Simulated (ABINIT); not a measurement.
# Hubbard response calculation of EuN (part 1 of 2)

- system: EuN (Fm-3m, 2 atoms in the cell)
- method: Kohn-Sham DFT of a periodic cell, LDA-PZ, DFT+U, JTH PAW LDA v2.0, spin-polarised (ABINIT 10.8.3)

The structure derives from an entry of the Crystallography Open Database. Some settings of this run were made unusual or wrong on purpose.

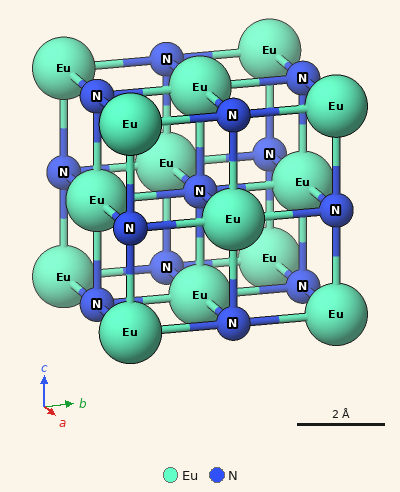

Figure 1. The structure as given in the input (ball-and-stick view of the cell 4 times as large as that of the calculation, set on its symmetry axes, seen slightly off an axis). An atom can appear more than once, as a periodic image. Near neighbours in the periodic cell (some may lie outside the picture): Eu has 6 N at 2.51 Å; N has 6 Eu at 2.51 Å.

**Input**
```
# Datasets
ndtset 2

# Pseudopotentials
pp_dirpath "./"
pseudos "Eu.LDA_PW-JTH.xml, N.LDA_PW-JTH.xml"

# Structure
acell 3.5454334009 3.5454334009 3.5454334009 Angstrom
rprim
     0.0000000000     0.7071067812     0.7071067812
     0.7071067812     0.0000000000     0.7071067812
     0.7071067812     0.7071067812     0.0000000000
ntypat 2
znucl 63 7
natom 2
typat 1 2
xred
            0.0            0.0            0.0
            1/2            1/2            1/2

# Plane-wave basis
ecut 22.0
pawecutdg 44.0

# k points
kptopt 2
ngkpt 4 4 4
nshiftk 1
shiftk 0.0 0.0 0.0

# Exchange and correlation
ixc -1009

# Bands and occupations
nband 20
occopt 3
tsmear 0.05 eV

# Spin
nsppol 2
spinat
     0.0000000000     0.0000000000     7.0000000000
     0.0000000000     0.0000000000     0.0000000000
nsym 1

# DFT+U
usepawu 1
lpawu 3 -1
upawu 0.0 0.0 eV
jpawu 0.0 0.0 eV
dmatpuopt 2

# SCF cycle
nstep 75
tolvrs 0.001

# Output
prteig 0
prtebands 0
prtden 0
prtwf 0

# Linear response
irdwfk 1
macro_uj 1
pawujat 1
pawujv1 -0.1 eV
pawujv2 0.1 eV
```

**File gs.abi**
```
# Pseudopotentials
pp_dirpath "./"
pseudos "Eu.LDA_PW-JTH.xml, N.LDA_PW-JTH.xml"

# Structure
acell 3.5454334009 3.5454334009 3.5454334009 Angstrom
rprim
     0.0000000000     0.7071067812     0.7071067812
     0.7071067812     0.0000000000     0.7071067812
     0.7071067812     0.7071067812     0.0000000000
ntypat 2
znucl 63 7
natom 2
typat 1 2
xred
            0.0            0.0            0.0
            1/2            1/2            1/2

# Plane-wave basis
ecut 22.0
pawecutdg 44.0

# k points
kptopt 2
ngkpt 4 4 4
nshiftk 1
shiftk 0.0 0.0 0.0

# Exchange and correlation
ixc -1009

# Bands and occupations
nband 20
occopt 3
tsmear 0.05 eV

# Spin
nsppol 2
spinat
     0.0000000000     0.0000000000     7.0000000000
     0.0000000000     0.0000000000     0.0000000000
nsym 1

# DFT+U
usepawu 1
lpawu 3 -1
upawu 0.0 0.0 eV
jpawu 0.0 0.0 eV
dmatpuopt 2

# SCF cycle
nstep 120
tolvrs 1.0e-9

# Output
prteig 0
prtebands 0
prtden 0
```

Run on 1 thread of Arm Neoverse V2, 24 GiB of memory available, shared host.

Run as:
```bash
abinit gs.abi > log 2>&1
ln -s gso_WFK runi_DS1_WFK
ln -s gso_WFK runi_DS2_WFK
abinit run.abi > log 2>&1
lruj runo_DS1_LRUJ.nc runo_DS2_LRUJ.nc > lruj.log 2>&1
```

**Output**
```
.Version 10.8.3 of ABINIT
 DATASET    1 : space group P1 (#  1); Bravais aP (primitive triclinic)
================================================================================
 Values of the parameters that define the memory need for DATASET  1.
     intxc =       0    ionmov =       0      iscf =      17    lmnmax =      32
     lnmax =       8     mgfft =      30  mpssoang =       4    mqgrid =    3001
     natom =       2  nloc_mem =       2    nspden =       2   nspinor =       1
    nsppol =       2      nsym =       1    n1xccc =       1    ntypat =       2
    occopt =       3   xclevel =       1
       mpw =        1051          nfft =       27000          nkpt =          36
 PAW method is used; the additional fine FFT grid is defined by:
   mgfftf=        45    nfftf =     91125
================================================================================
================================================================================

 DATASET    2 : space group P1 (#  1); Bravais aP (primitive triclinic)
================================================================================
 Values of the parameters that define the memory need for DATASET  2.
     intxc =       0    ionmov =       0      iscf =      17    lmnmax =      32
     lnmax =       8     mgfft =      30  mpssoang =       4    mqgrid =    3001
     natom =       2  nloc_mem =       2    nspden =       2   nspinor =       1
    nsppol =       2      nsym =       1    n1xccc =       1    ntypat =       2
    occopt =       3   xclevel =       1
       mpw =        1051          nfft =       27000          nkpt =          36
 PAW method is used; the additional fine FFT grid is defined by:
   mgfftf=        45    nfftf =     91125
================================================================================
================================================================================

--------------------------------------------------------------------------------
------------- Echo of variables that govern the present computation ------------
--------------------------------------------------------------------------------
 -outvars: echo values of preprocessed input variables --------
            acell      6.6998981253E+00  6.6998981253E+00  6.6998981253E+00 Bohr
              amu      1.51965000E+02  1.40067400E+01
         atvshift1      -0.00367   -0.00367   -0.00367   -0.00367   -0.00367
                        -0.00367   -0.00367   -0.00367   -0.00367   -0.00367
                        -0.00367   -0.00367   -0.00367   -0.00367    0.00000
                         0.00000    0.00000    0.00000    0.00000    0.00000
                         0.00000    0.00000    0.00000    0.00000    0.00000
                         0.00000    0.00000    0.00000
         atvshift2       0.00367    0.00367    0.00367    0.00367    0.00367
                         0.00367    0.00367    0.00367    0.00367    0.00367
                         0.00367    0.00367    0.00367    0.00367    0.00000
                         0.00000    0.00000    0.00000    0.00000    0.00000
                         0.00000    0.00000    0.00000    0.00000    0.00000
                         0.00000    0.00000    0.00000
           diemix      4.50000000E-01
             ecut      2.20000000E+01 Hartree
           irdwfk           1
              ixc       -1009
           jdtset        1    2
           kptopt           2
         kptrlatt        4    0    0      0    4    0      0    0    4
          kptrlen      2.67995925E+01
            lpawu           3      -1
         macro_uj        1
            natom           2
            nband          20
        natvshift        7
           ndtset           2
            ngfft          30      30      30
          ngfftdg          45      45      45
             nkpt          36
           nspden           2
           nsppol           2
            nstep          75
             nsym           1
           ntypat           2
           occopt           3
        pawecutdg      4.40000000E+01 Hartree
           pawujv1    -3.6749322176E-03 Hartree
           pawujv2     3.6749322176E-03 Hartree
           prtden           0
        prtebands           0
           prteig           0
            prtwf           0
            rprim      0.0000000000E+00  7.0710678120E-01  7.0710678120E-01
                       7.0710678120E-01  0.0000000000E+00  7.0710678120E-01
                       7.0710678120E-01  7.0710678120E-01  0.0000000000E+00
          spgroup           1
           spinat      0.0000000000E+00  0.0000000000E+00  7.0000000000E+00
                       0.0000000000E+00  0.0000000000E+00  0.0000000000E+00
           tolvrs      1.00000000E-03
           tsmear      1.83746611E-03 Hartree
            typat      1  2
          usepawu           1
           useylm           1
           xangst      0.0000000000E+00  0.0000000000E+00  0.0000000000E+00
                       2.5070000001E+00  2.5070000001E+00  2.5070000001E+00
            xcart      0.0000000000E+00  0.0000000000E+00  0.0000000000E+00
                       4.7375433978E+00  4.7375433978E+00  4.7375433978E+00
             xred      0.0000000000E+00  0.0000000000E+00  0.0000000000E+00
                       5.0000000000E-01  5.0000000000E-01  5.0000000000E-01
            znucl       63.00000    7.00000

================================================================================

 chkinp: Checking input parameters for consistency, jdtset=   1.

 chkinp: Checking input parameters for consistency, jdtset=   2.

================================================================================
== DATASET  1 ==================================================================

--- !DatasetInfo
iteration_state: {dtset: 1, }
dimensions: {natom: 2, nkpt: 36, mband: 20, nsppol: 2, nspinor: 1, nspden: 2, mpw: 1051, }
cutoff_energies: {ecut:  22.0, pawecutdg:  44.0, }
electrons: {nelect:   2.20000000E+01, charge:   0.00000000E+00, occopt:   3.00000000E+00, tsmear:   1.83746611E-03, }
meta: {optdriver: 0, ionmov: 0, optcell: 0, iscf: 17, paral_kgb: 0, }
...

 Real(R)+Recip(G) space primitive vectors, cartesian coordinates (Bohr,Bohr^-1):
 R(1)=  0.0000000  4.7375434  4.7375434  G(1)= -0.1055399  0.1055399  0.1055399
 R(2)=  4.7375434  0.0000000  4.7375434  G(2)=  0.1055399 -0.1055399  0.1055399
 R(3)=  4.7375434  4.7375434  0.0000000  G(3)=  0.1055399  0.1055399 -0.1055399
 Unit cell volume ucvol=  2.1266186E+02 bohr^3
 Angles (23,13,12)=  6.00000000E+01  6.00000000E+01  6.00000000E+01 degrees

 Coarse grid specifications (used for wave-functions):

 getcut: wavevector=  0.0000  0.0000  0.0000  ngfft=  30  30  30
         ecut(hartree)=     22.000   => boxcut(ratio)=   2.12304

 Fine grid specifications (used for densities):

 getcut: wavevector=  0.0000  0.0000  0.0000  ngfft=  45  45  45
         ecut(hartree)=     44.000   => boxcut(ratio)=   2.19934

--- Pseudopotential description ------------------------------------------------
- pspini: atom type   1  psp file is ./Eu.LDA_PW-JTH.xml
 Pseudopotential format is: paw10
 basis_size (lnmax)=  8 (lmn_size= 32), orbitals=   0   0   1   1   2   2   3   3
 Spheres core radius: rc_sph= 2.52170005
 Shapefunction is SIN type: shapef(r)=[sin(pi*r/rshp)/(pi*r/rshp)]**2
 Radius for shape functions =  2.30830346
 Compensation charge density is not taken into account in XC energy/potential

- pspini: atom type   2  psp file is ./N.LDA_PW-JTH.xml
 Pseudopotential format is: paw10
 basis_size (lnmax)=  4 (lmn_size=  8), orbitals=   0   0   1   1
 Spheres core radius: rc_sph= 1.20497474
 Shapefunction is SIN type: shapef(r)=[sin(pi*r/rshp)/(pi*r/rshp)]**2
 Radius for shape functions =  1.00243812
 Compensation charge density is not taken into account in XC energy/potential

   1.82435348E+03                                ecore*ucvol(ha*bohr**3)
--------------------------------------------------------------------------------

-inwffil : will read wavefunctions from disk file runi_DS1_WFK

 ******************************************
 DFT+U Method used: FLL
 ******************************************

================================================================================

--- !BeginCycle
iteration_state: {dtset: 1, }
solver: {iscf: 17, nstep: 75, nline: 4, wfoptalg: 10, }
tolerances: {tolvrs: 1.00E-03, }
...

     iter   Etot(hartree)      deltaE(h)  residm     nres2   difmagsph maxmagsph
 ETOT  1  -106.87086450596    -1.069E+02 8.269E-07 5.114E-02 6.232E+00 6.232E+00
 ETOT  2  -106.87102000844    -1.555E-04 6.676E-07 2.599E-01 5.710E-02 6.175E+00
 ETOT  3  -106.87081330824     2.067E-04 3.632E-04 1.302E-03 3.988E-02 6.215E+00
 ETOT  4  -106.87081917990    -5.872E-06 4.162E-07 9.913E-04 8.615E-04 6.216E+00

 At SCF step    4       nres2   =  9.91E-04 < tolvrs=  1.00E-03 =>converged.

 Cartesian components of stress tensor (hartree/bohr^3)
  sigma(1 1)=  2.59206283E-04  sigma(3 2)=  1.67496179E-08
  sigma(2 2)=  2.59200428E-04  sigma(3 1)=  1.06052731E-08
  sigma(3 3)=  2.59238525E-04  sigma(2 1)= -2.93364960E-09

--- !ResultsGS
iteration_state: {dtset: 1, }
comment   : Summary of ground state results
lattice_vectors:
- [  0.0000000,   4.7375434,   4.7375434, ]
- [  4.7375434,   0.0000000,   4.7375434, ]
- [  4.7375434,   4.7375434,   0.0000000, ]
lattice_lengths: [   6.69990,    6.69990,    6.69990, ]
lattice_angles: [ 60.000,  60.000,  60.000, ] # degrees, (23, 13, 12)
lattice_volume:   2.1266186E+02
convergence: {deltae: -5.872E-06, res2:  9.913E-04, residm:  4.162E-07, diffor: null, }
etotal    :  -1.06870819E+02
entropy   :   0.00000000E+00
fermie    :   1.20050788E-01
cartesian_stress_tensor: # hartree/bohr^3
- [  2.59206283E-04,  -2.93364960E-09,   1.06052731E-08, ]
- [ -2.93364960E-09,   2.59200428E-04,   1.67496179E-08, ]
- [  1.06052731E-08,   1.67496179E-08,   2.59238525E-04, ]
pressure_GPa:  -7.6264E+00
xred      :
- [  0.0000E+00,   0.0000E+00,   0.0000E+00, Eu]
- [  5.0000E-01,   5.0000E-01,   5.0000E-01,  N]
cartesian_forces: # hartree/bohr
- [  1.42884228E-07,   1.74235764E-07,   1.61567252E-07, ]
- [ -1.42884228E-07,  -1.74235764E-07,  -1.61567252E-07, ]
force_length_stats: {min:   2.77268788E-07, max:   2.77268788E-07, mean:   2.77268788E-07, }
...

 Integrated electronic and magnetization densities in atomic spheres:
 ------------------------------------------------------------------------------------------------------------
 Radius=ratsph(iatom), smearing ratsm=  0.0000. Diff(up-dn)=approximate z local magnetic moment.
    Atom    Radius    up_density   dn_density  Total(up+dn)  Diff(up-dn)
    1 Eu   2.52170    10.400121     4.184209     14.584330     6.215912
    2  N   1.20497     1.162669     1.375791      2.538461    -0.213122
 ------------------------------------------------------------------------------------------------------------
  Sum:                11.562791     5.560000     17.122791     6.002791
 Total magnetization (from the atomic spheres):                6.002791
 Total magnetization (exact up - dn):                          6.000040

 ---------- DFT+U DATA ---------------------------------------------------

 ====== For Atom     1, occupations for correlated orbitals. lpawu =   3

 Atom   1. Occ. for lpawu and for spin  1 =   6.18682
 Atom   1. Occ. for lpawu and for spin  2 =   0.07274
 => On atom   1,  local Mag. for lpawu is       -6.114076

 == Occupation matrix for correlated orbitals:

 Occupation matrix for spin  1
     0.86171    0.00000   -0.04073    0.00000    0.00000    0.00000   -0.00000
     0.00000    0.95345    0.00000    0.00000    0.00000   -0.00000   -0.00000
    -0.04073    0.00000    0.88274    0.00000    0.00000   -0.00000   -0.00000
     0.00000    0.00000    0.00000    0.83017    0.00000   -0.00000   -0.00000
     0.00000    0.00000    0.00000    0.00000    0.88274    0.00000    0.04073
     0.00000   -0.00000   -0.00000   -0.00000    0.00000    0.91429    0.00000
    -0.00000   -0.00000   -0.00000   -0.00000    0.04073    0.00000    0.86171

 Occupation matrix for spin  2
     0.01361    0.00000    0.00600   -0.00000   -0.00000   -0.00000   -0.00000
     0.00000    0.00041    0.00000    0.00000    0.00000   -0.00000   -0.00000
     0.00600    0.00000    0.01051   -0.00000   -0.00000    0.00000   -0.00000
    -0.00000    0.00000   -0.00000    0.01826   -0.00000   -0.00000   -0.00000
    -0.00000    0.00000   -0.00000   -0.00000    0.01051   -0.00000   -0.00600
    -0.00000   -0.00000    0.00000   -0.00000   -0.00000    0.00585   -0.00000
    -0.00000   -0.00000   -0.00000   -0.00000   -0.00600   -0.00000    0.01361

 ---------- calculate U, (J) start ----------

 All pawujat  ok and equal to   1
 macro_uj=1 and nspden=2: standard determination of Hubbard U-parameter

*********************************************************************
************************  Linear Response U  ************************

 Info printed for perturbed atom:    1

  Perturbations           Occupations
 --------------- -----------------------------
    alpha [eV]     Unscreened      Screened
 --------------- -----------------------------
   0.0000000000   6.2483215399   6.2483215399
  -0.1000000000   6.2635217096   6.2538106602

                    Scalar response functions:
                    Chi0 [eV^-1]:     -0.33778
                    Chi [eV^-1]:      -0.05489

 The scalar U from the two-point regression scheme is  15.25736 eV.
*********************************************************************
*********************************************************************
Note: For more reliable linear regressions of the response
matrices, it is advised that you have more than two points.
See the LRUJ protocol for more information.

 URES      ii    nat       r_max    U(J)[eV]   U_ASA[eV]   U_inf[eV]
 URES       1      1     0.00000     3.81434     3.74015     3.69252
 URES       2      8     9.47510    13.37374    13.11361    12.94662
 URES       3     27    11.60460    14.69300    14.40721    14.22374
 URES       4     64    18.95020    15.01902    14.72689    14.53936
 URES       5    125    20.09970    15.13531    14.84092    14.65193
 URES       6    216    28.42530    15.18673    14.89134    14.70171

 ---------- calculate U, (J) end --------------

================================================================================
```

Timing: the ABINIT run behind this (2 atoms in its input) needed 2.8 min of wall time on one thread of Arm Neoverse V2. The machine was shared with other jobs.
